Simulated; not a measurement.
Consider BC26 (cell with a defect).

```yaml
crystal:
  lattice:
    - [6.16633, 2.13608, 0.00000]
    - [-1.23327, -6.40824, 0.00000]
    - [0.00000, 0.00000, -8.46545]
  atoms:
    - { symbol: B, position: [0.10141, 0.50914, 0.75000] }
    - { symbol: C, position: [0.56899, 0.85505, 0.75000] }
    - { symbol: C, position: [0.28943, 0.43405, 0.75000] }
    - { symbol: C, position: [0.99775, 0.99353, 0.75000] }
    - { symbol: C, position: [0.71290, 0.56582, 0.75000] }
    - { symbol: C, position: [0.41617, 0.12969, 0.75000] }
    - { symbol: C, position: [0.85235, 0.28890, 0.75000] }
    - { symbol: C, position: [0.14546, 0.71485, 0.25000] }
    - { symbol: C, position: [0.57403, 0.85769, 0.25000] }
    - { symbol: C, position: [0.28830, 0.42912, 0.25000] }
    - { symbol: C, position: [0.00262, 0.00056, 0.25000] }
    - { symbol: C, position: [0.71689, 0.57197, 0.25000] }
    - { symbol: C, position: [0.43115, 0.14339, 0.25000] }
    - { symbol: C, position: [0.85974, 0.28626, 0.25000] }
    - { symbol: C, position: [0.52892, 0.61844, 0.75000] }
    - { symbol: C, position: [0.23343, 0.19252, 0.75000] }
    - { symbol: C, position: [0.94624, 0.75707, 0.75000] }
    - { symbol: C, position: [0.65551, 0.32163, 0.75000] }
    - { symbol: C, position: [0.37686, 0.89578, 0.75000] }
    - { symbol: C, position: [0.80749, 0.04973, 0.75000] }
    - { symbol: C, position: [0.33593, 0.66721, 0.25000] }
    - { symbol: C, position: [0.76452, 0.81008, 0.25000] }
    - { symbol: C, position: [0.47878, 0.38150, 0.25000] }
    - { symbol: C, position: [0.19308, 0.95293, 0.25000] }
    - { symbol: C, position: [0.90736, 0.52435, 0.25000] }
    - { symbol: C, position: [0.62164, 0.09579, 0.25000] }
    - { symbol: C, position: [0.05022, 0.23864, 0.25000] }
```

Computed without spin polarisation.

All numbers below come from DFT PBE, scalar-relativistic, plane waves, PAW.

### Predict the valence pseudo-density and electron localisation function between the atoms.

C–C (1.40 Å): ρ is about 2.1 e/Å³ halfway; the ELF peaks at about 0.95 between the atoms.
B–C (1.53 Å): ρ is about 1.5 e/Å³ halfway; the ELF peaks at about 0.95 between the atoms.
C–C (1.46 Å): ρ is about 1.8 e/Å³ halfway; the ELF peaks at about 0.95 between the atoms.

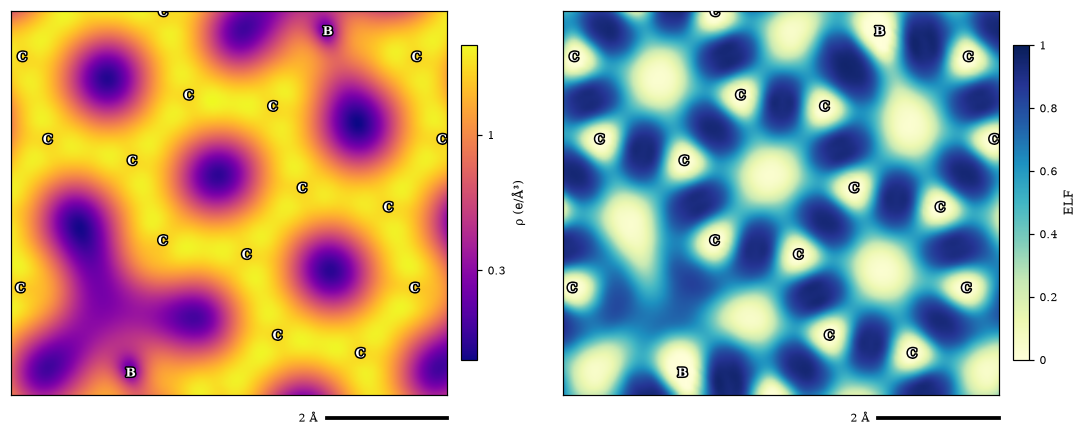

Computed valence pseudo-density and electron localisation function on the (001) plane of the calculation cell, in this order. 

In a PAW calculation such maps are meaningful between the atoms, not at the nuclei.

Timing: a run of the PBE relaxation behind this (27 atoms in its input) took 68 s on 4 threads of Intel Xeon Platinum 8375C (Ice Lake), with a peak memory of 1.1 GiB. Launch command: `dft run input.yaml --threads 4 --pin off --max-ram 10240MiB --backend cpu --events-out ev --progress --plain --runs-dir out`. The host was shared, so the time is rough. The program was a development build.
